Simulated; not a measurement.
VClO: several calculations on one system

## 1. Relaxation

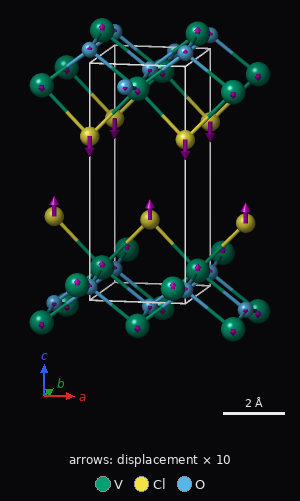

This is a relaxation of solid VClO (set up in Pmmn). The starting structure is drawn; purple arrows show the displacements (the part carried along by the change of the cell is left out), 10 times their true length.

A ball-and-stick model of the cell of the calculation, seen slightly off an axis.

Case: volume × 0.97, shape and atoms relaxed.

These are results of an electronic-structure code, DFT PBEsol, scalar-relativistic, plane waves, PAW, not measurements. Set-up: plane-wave cutoff 420 eV; k-point mesh 12 × 10 × 6; occupations gaussian; smearing width 0.1 eV; collinear spin; cell relaxed at fixed volume; force threshold 0.01 eV/Å; at most 30 steps.

### Which element moves most?

Chlorine: up to 0.069 Å, against 0.024 Å for vanadium.

### What did the optimiser do to the structure, and how much energy did it gain?

The largest moves relative to the cell, 0.069 Å, are those of Cl atoms. Largest moves by element: Cl 0.069 Å, V 0.024 Å, O 0.012 Å. The drawn cell changes at constant volume: a 3.241 → 3.270 Å (+0.9 %), b 3.792 → 3.826 Å (+0.9 %), c 7.943 → 7.804 Å (−1.7 %). Some distances before and after: V–V 2.964 → 2.993 Å, Cl–V 2.315 → 2.336 Å, O–V 2.046 → 2.066 Å, O–V 1.929 → 1.946 Å. The space group stays Pmmn (No. 59). Over 3 accepted moves (4 points after the start) the energy falls by 31.7 meV per cell of the calculation. Largest force component: 0.32 eV/Å at the start, 0.0071 eV/Å at the end. The pressure goes from 3.74 to 0.35 GPa. The SCF was repeated once at an unchanged geometry on a basis and grid sized afresh for the cell, which shifted the energy by 0.5 meV per cell of the calculation at most.

Limits of the set-up: without a dispersion correction the spacing of layers or molecules that only dispersion holds together is unreliable.

## 2. Relaxation

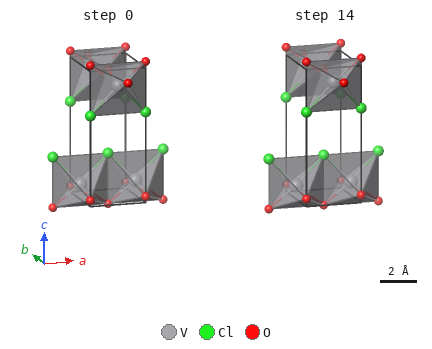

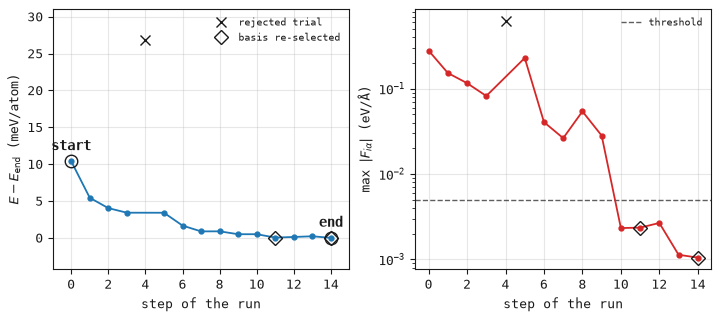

First and last geometry of a relaxation of a crystal of VClO (set up in Pmmn), with the history of the run. A polyhedral model of the cell of the calculation, seen slightly off an axis.

Method: DFT PBEsol, scalar-relativistic, plane waves, PAW. (plane-wave cutoff 420 eV; k-point mesh 12 × 10 × 6; occupations gaussian; smearing width 0.1 eV; collinear spin; cell and atoms relaxed; force threshold 0.005 eV/Å; at most 80 steps)

**Did the run converge, and what did it change?**

It converged. The largest moves relative to the cell, 0.15 Å, are those of Cl atoms. Largest moves by element: Cl 0.15 Å, V 0.11 Å, O 0.08 Å. The drawn cell changes as follows: a 3.300 → 3.274 Å (−0.8 %), b 3.780 → 3.831 Å (+1.3 %), c 7.910 → 8.024 Å (+1.4 %); the volume changes by +2.0 %. Some distances before and after: V–V 3.097 → 2.994 Å, Cl–V 2.359 → 2.338 Å, O–V 1.967 → 1.948 Å, O–V 2.082 → 2.067 Å. Bond angles that change, for instance: O–V–O 147.8° → 158.9°, V–O–V 147.8° → 158.9°, Cl–V–O 101.4° → 97.5°. The space group stays Pmmn (No. 59). Over 11 accepted moves (14 points after the start) the energy falls by 10.4 meV per atom. Largest force component: 0.28 eV/Å at the start, 0.001 eV/Å at the end. The pressure goes from −2.81 to 0.01 GPa. The line search rejected the trial step at point 4 of the run, counted from 0. The SCF was repeated twice at an unchanged geometry on a basis and grid sized afresh for the cell, which shifted the energy by 0.5 meV per atom at most. Cost: 13 min on 1 thread of Oxide Virtual Turin-like Processor (Zen 5), with other jobs on the host, peak memory 1 GiB.

Limits of the set-up: without a dispersion correction the spacing of layers or molecules that only dispersion holds together is unreliable.

## 3. A change

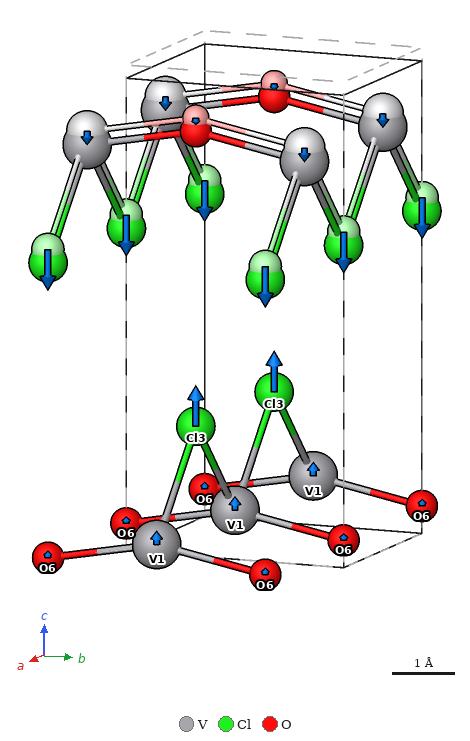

Crystalline VClO (set up in Pmmn), drawn pale, and a changed version of it, drawn solid. The blue arrows show how the atoms are displaced (without the part that the change of the cell carries along), magnified 10 times. A ball-and-stick model of the cell of the calculation, repeated 2 × 1 × 1 with one cell outlined, seen slightly off an axis.

Theory: DFT PBEsol, scalar-relativistic, plane waves, PAW. Set-up: plane-wave cutoff 420 eV; k-point mesh 12 × 10 × 6; occupations gaussian; smearing width 0.1 eV; collinear spin.

What was done to the structure, and with what result?

The volume is changed by −3.0 %. The cell's shape and the atoms are relaxed at that volume. The volume changes by −3.0 %, with a 3.274 → 3.270 Å (−0.1 %), b 3.831 → 3.826 Å (−0.1 %), c 8.024 → 7.804 Å (−2.7 %). The largest moves relative to the cell, 0.069 Å, are those of Cl atoms. Largest moves by element: Cl 0.069 Å, V 0.024 Å, O 0.012 Å. The space group stays Pmmn (No. 59). The energy changes by less than 1 meV per atom. The pressure goes from 0.0 to 0.4 GPa. The absolute magnetisation stays at 4.12 μB per cell.

Limits of the set-up: without a dispersion correction the spacing of layers or molecules that only dispersion holds together is unreliable.
